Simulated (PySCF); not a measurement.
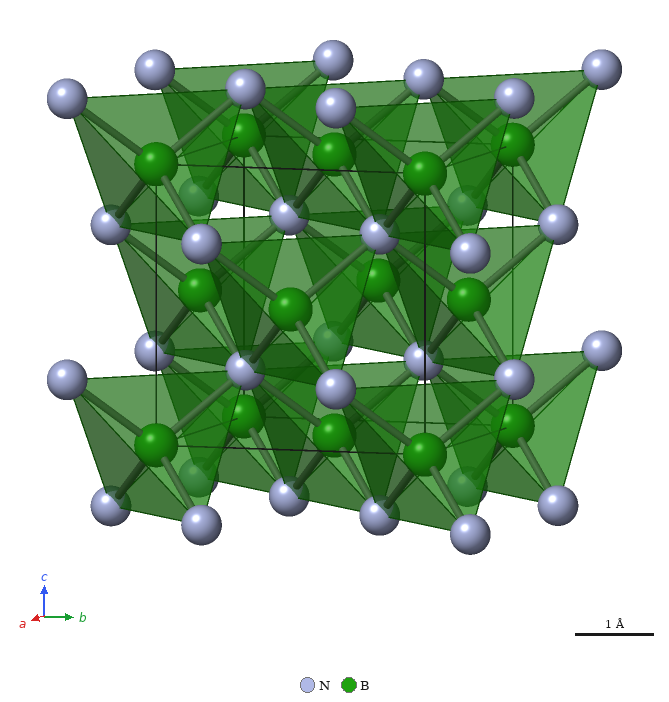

Figure 1. The structure as given in the input (polyhedral view of the cell 4 times as large as that of the calculation, set on its symmetry axes, seen slightly off an axis; polyhedra are completed across the faces of the cell). An atom can appear more than once, as a periodic image.

## BN: ccsd calculation

- system: BN (2 atoms in the cell)
- method: Hartree-Fock of a periodic cell in Gaussian orbitals, HF, DZVP-MOLOPT-SR/GTH-PBE, CCSD, no spin polarisation (PySCF 2.14.0)

The structure derives from a Materials Project entry.

## Input
```python
import json
import numpy as np
from pyscf.pbc import gto, scf, dft, df
from pyscf.pbc.tools import pyscf_ase
from ase.io import read

atoms = read('BN.xyz')
cell = pyscf_ase.cell_from_ase(atoms)
cell.basis = {'B': 'DZVP-MOLOPT-SR-GTH-q3', 'N': 'DZVP-MOLOPT-SR-GTH-q5'}
cell.pseudo = {'B': 'GTH-PBE-q3', 'N': 'GTH-PBE-q5'}
cell.ke_cutoff = 220  # hartree
cell.exp_to_discard = 0.02
cell.precision = 1e-08
cell.max_memory = 5040  # MB
cell.verbose = 4
cell.build()

res = {}
kpts = cell.make_kpts([2, 2, 2])
mf = scf.KRHF(cell, kpts, exxdiv='ewald')
mf = mf.density_fit()
mf.with_df._cderi = 'cderi.h5'  # three-centre integrals saved by an earlier run on this cell, basis and mesh
mf.conv_tol = 1e-08
mf.max_cycle = 60

mf.kernel()
res.update(converged=bool(mf.converged), e_tot=mf.e_tot, nelec=cell.nelectron, nao=cell.nao, mesh=list(map(int, cell.mesh)), a=cell.lattice_vectors().tolist(), coords=cell.atom_coords().tolist(),
           mo_energy=[np.real(x).tolist() for x in mf.mo_energy], mo_occ=[np.real(x).tolist() for x in mf.mo_occ])
import h5py
print('fit functions by k pair:', sorted({v['0'].shape[0] for v in h5py.File(mf.with_df._cderi)['j3c'].values()}))
res.update(kpts=cell.get_scaled_kpts(kpts).tolist())
res['parts'] = {k: float(np.real(v)) for k, v in mf.scf_summary.items() if np.isscalar(v)}
json.dump(res, open('results.json', 'w'))
if not mf.converged:
    raise SystemExit('SCF not converged')

print('levels (eV)')
for i, kp in enumerate(res['kpts'][:40]):
    print('k %7.4f %7.4f %7.4f  ' % tuple(kp), ' '.join('%.3f' % (x * 27.211386) for x in res['mo_energy'][i][:9]))

# Mulliken populations
dm, s = np.asarray(mf.make_rdm1()), np.asarray(mf.get_ovlp())
sites = cell.aoslice_by_atom()[:, 2:]
tot = np.einsum('kij,kji->i', dm, s).real / len(kpts)
res['mulliken'] = [cell.atom_charge(i) - tot[a0:a1].sum() for i, (a0, a1) in enumerate(sites)]
print('Mulliken charges', np.round(res['mulliken'], 5))

from pyscf.pbc import cc
mycc = cc.KRCCSD(mf)
mycc.max_cycle = 50
mycc.conv_tol = 1e-6
mycc.keep_exxdiv = False
eris = mycc.ao2mo()
mycc.kernel(eris=eris)
res.update(e_corr=mycc.e_corr, e_mp2=float(np.real(mycc.emp2)), post_converged=bool(mycc.converged))
json.dump(res, open('results.json', 'w'))
res['done'] = True
json.dump(res, open('results.json', 'w'))
```

## File BN.xyz
```
2
Lattice="0.0000000000 1.8130010000 1.8130010000 1.8130010000 0.0000000000 1.8130010000 1.8130010000 1.8130010000 0.0000000000" Properties=species:S:1:pos:R:3 pbc="T T T"
N      0.9065005000      0.9065005000      0.9065005000
B      0.0000000000      0.0000000000      0.0000000000
```

Launch command:
```bash
OMP_NUM_THREADS=4 python -u run.py > log
```

## What the program printed
```
Discarded 0 diffused primitive functions, 0 contracted functions

PySCF version 2.14.0

[INPUT] verbose = 4
[INPUT] num. atoms = 2
[INPUT] num. electrons = 8
[INPUT] charge = 0
[INPUT] spin (= nelec alpha-beta = 2S) = 0
[INPUT] symmetry False subgroup None
[INPUT] Mole.unit = angstrom
[INPUT] Symbol           X                Y                Z      unit          X                Y                Z       unit  Magmom
[INPUT]  1 N      0.906500500000   0.906500500000   0.906500500000 AA    1.713037676781   1.713037676781   1.713037676781 Bohr   0.0
[INPUT]  2 B      0.000000000000   0.000000000000   0.000000000000 AA    0.000000000000   0.000000000000   0.000000000000 Bohr   0.0

nuclear repulsion = -13.1304314011656
number of shells = 6
number of NR pGTOs = 81
number of NR cGTOs = 26
basis = {'B': 'DZVP-MOLOPT-SR-GTH-q3', 'N': 'DZVP-MOLOPT-SR-GTH-q5'}
ecp = {}
lattice vectors  a1 [0.000000000, 3.426075354, 3.426075354]
                 a2 [3.426075354, 0.000000000, 3.426075354]
                 a3 [3.426075354, 3.426075354, 0.000000000]
dimension = 3
low_dim_ft_type = None
Cell volume = 80.4305
exp_to_discard = 0.02
rcut = 24.39067680222056 (nimgs = [7 7 7])
precision = 1e-08
pseudo = {'B': 'GTH-PBE-q3', 'N': 'GTH-PBE-q5'}
ke_cutoff = 220
    = [35 35 35] mesh (42875 PWs)

******** <class 'pyscf.pbc.scf.khf.KRHF'> ********
method = KRHF
initial guess = minao
damping factor = 0
level_shift factor = 0
DIIS = <class 'pyscf.scf.diis.CDIIS'>
diis_start_cycle = 1
diis_space = 8
diis_damp = 0
SCF conv_tol = 1e-08
SCF conv_tol_grad = None
SCF max_cycles = 60
direct_scf = True
direct_scf_tol = 1e-13

******** PBC SCF flags ********
N kpts = 8
Exchange divergence treatment (exxdiv) = ewald
    madelung (= occupied orbital energy shift) = 0.3345564239667311
    Total energy shift due to Ewald probe charge = -1/2 * Nelec*madelung = -1.33822569587
DF object = <pyscf.pbc.df.df.GDF object>
Set gradient conv threshold to 0.0001

******** <class 'pyscf.pbc.df.rsdf_builder._RSNucBuilder'> ********
mesh = [9 9 9] (729 PWs)
ke_cutoff = 13.453209543922794
omega = 0.4629879168922588
exclude_d_aux = False
exclude_dd_block = True
j2c_eig_always = False
has_long_range = True
init E= -13.1502359134043
  HOMO = 0.453343458262  LUMO = 0.732117742075  gap/eV = 7.58583
cycle= 1 E= -12.4691680097124  delta_E= 0.681  |g|= 0.937  |ddm|= 7.51
  HOMO = 0.266078082007  LUMO = 0.802288277827  gap/eV = 14.59102
cycle= 2 E= -12.4971891774468  delta_E= -0.028  |g|= 0.317  |ddm|= 1.91
  HOMO = 0.232289233478  LUMO = 0.804489657615  gap/eV = 15.57037
cycle= 3 E= -12.5000873000012  delta_E= -0.0029  |g|= 0.0748  |ddm|= 0.622
  HOMO = 0.235824968608  LUMO = 0.806140640303  gap/eV = 15.51908
cycle= 4 E= -12.5004152188865  delta_E= -0.000328  |g|= 0.0123  |ddm|= 0.255
  HOMO = 0.235590492301  LUMO = 0.806110138901  gap/eV = 15.52463
cycle= 5 E= -12.5004290007909  delta_E= -1.38e-05  |g|= 0.00161  |ddm|= 0.0797
  HOMO = 0.235465401292  LUMO = 0.806141522388  gap/eV = 15.52889
cycle= 6 E= -12.5004293027391  delta_E= -3.02e-07  |g|= 0.000191  |ddm|= 0.012
  HOMO = 0.235489153437  LUMO = 0.80614461634  gap/eV = 15.52833
cycle= 7 E= -12.500429305583  delta_E= -2.84e-09  |g|= 2.33e-05  |ddm|= 0.000799
  HOMO = 0.235484818929  LUMO = 0.806145200044  gap/eV = 15.52846
Extra cycle  E= -12.5004293056183  delta_E= -3.52e-11  |g|= 8.87e-06  |ddm|= 7.04e-05
converged SCF energy = -12.5004293056183
fit functions by k pair: [246, 252, 253]
levels (eV)
k  0.0000  0.0000  0.0000   -19.730 6.408 6.408 6.408 27.248 27.248 27.248 30.491 49.396
k -0.0000 -0.0000  0.5000   -14.491 -6.338 4.118 4.118 28.669 29.464 29.464 37.187 46.369
k  0.0000  0.5000 -0.0000   -14.491 -6.338 4.118 4.118 28.669 29.464 29.464 37.187 46.369
k  0.0000  0.5000  0.5000   -12.703 -4.520 0.615 0.615 21.936 27.271 38.846 38.846 43.381
k  0.5000  0.0000  0.0000   -14.491 -6.338 4.118 4.118 28.669 29.464 29.464 37.187 46.369
k  0.5000  0.0000  0.5000   -12.703 -4.520 0.615 0.615 21.936 27.271 38.846 38.846 43.381
k  0.5000  0.5000  0.0000   -12.703 -4.520 0.615 0.615 21.936 27.271 38.846 38.846 43.381
k  0.5000  0.5000  0.5000   -14.491 -6.338 4.118 4.118 28.669 29.464 29.464 37.187 46.369
Mulliken charges [-0.57268  0.57268]

******** <class 'pyscf.pbc.df.rsdf_builder._RSNucBuilder'> ********
mesh = [9 9 9] (729 PWs)
ke_cutoff = 13.453209543922794
omega = 0.4629879168922588
exclude_d_aux = False
exclude_dd_block = True
j2c_eig_always = False
has_long_range = True
using HDF5 ERI storage

******** <class 'pyscf.pbc.cc.kccsd_rhf.RCCSD'> ********
CC2 = 0
CCSD nocc = 4, nmo = 26
max_cycle = 50
direct = 1
conv_tol = 1e-06
conv_tol_normt = 1e-05
diis_space = 6
diis_start_cycle = 0
diis_start_energy_diff = 1e+09
Init t2, MP2 energy (with fock eigenvalue shift) = -0.232817640671136
Init E_corr(RCCSD) = -0.232817640671136
cycle = 1  E_corr(RCCSD) = -0.23468259184287  dE = -0.00186495117  norm(t1,t2) = 0.105411
cycle = 2  E_corr(RCCSD) = -0.239935192913986  dE = -0.00525260107  norm(t1,t2) = 0.0357196
cycle = 3  E_corr(RCCSD) = -0.240917733032356  dE = -0.000982540118  norm(t1,t2) = 0.0140337
cycle = 4  E_corr(RCCSD) = -0.241365339900407  dE = -0.000447606868  norm(t1,t2) = 0.00387433
cycle = 5  E_corr(RCCSD) = -0.241343593437935  dE = 2.17464625e-05  norm(t1,t2) = 0.000978496
cycle = 6  E_corr(RCCSD) = -0.241334770829866  dE = 8.82260807e-06  norm(t1,t2) = 0.000249644
cycle = 7  E_corr(RCCSD) = -0.241338025998217  dE = -3.25516835e-06  norm(t1,t2) = 0.000100909
cycle = 8  E_corr(RCCSD) = -0.241338042000136  dE = -1.60019191e-08  norm(t1,t2) = 3.43558e-05
cycle = 9  E_corr(RCCSD) = -0.241337752342462  dE = 2.89657674e-07  norm(t1,t2) = 1.18641e-05
cycle = 10  E_corr(RCCSD) = -0.241337699893729  dE = 5.24487332e-08  norm(t1,t2) = 3.76496e-06
```

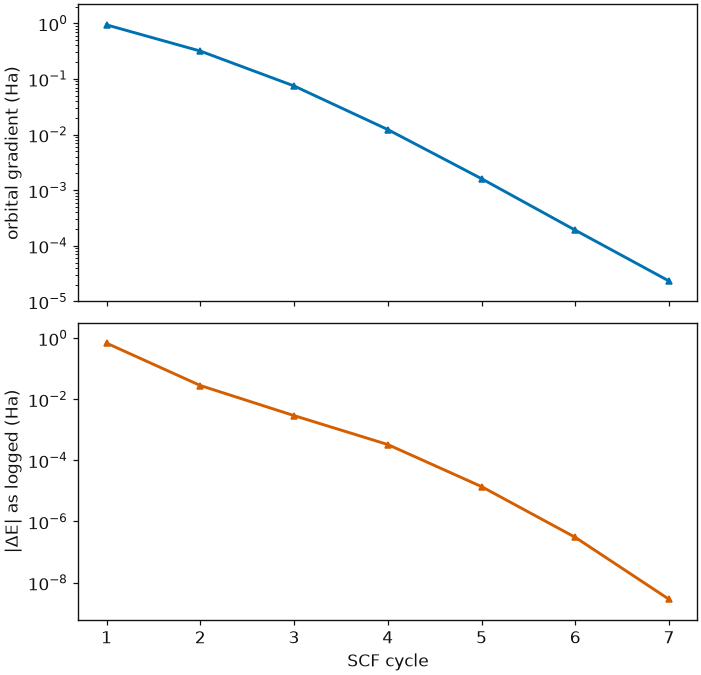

Figure 2. Convergence of the self-consistent field: orbital gradient and size of the energy change against the SCF cycle. The residual falls at every step.

```
RCCSD converged
E(RCCSD) = -12.74176700551201  E_corr = -0.2413376998937292
```

## Results in brief

| quantity | value |
| --- | --- |
| outcome | converged |
| space group (tolerance 0.01 Å) | F-43m (216) |
| electrons treated | 8 |
| free energy | −340.1540 eV |
| total energy | −340.1540 eV |
| CCSD correlation | −6.5671 eV |
| Fermi energy | 6.408 eV |
| gap on the k-point mesh | 15.53 eV |
| hardware | 4 threads of Arm Neoverse V1, 24 GiB of memory available, shared host |
| wall time | 5.2 min (CPU time 13 min) |
| peak memory | 1.3 GiB |

Points of doubt noted for this run: coarse mesh; mesh coarse for exact exchange; small mesh and basis. The mesh needn't hold the band edges, so the true gap of this method can differ. The k-point mesh may be coarse for a cell of this size, so the results may not be converged.
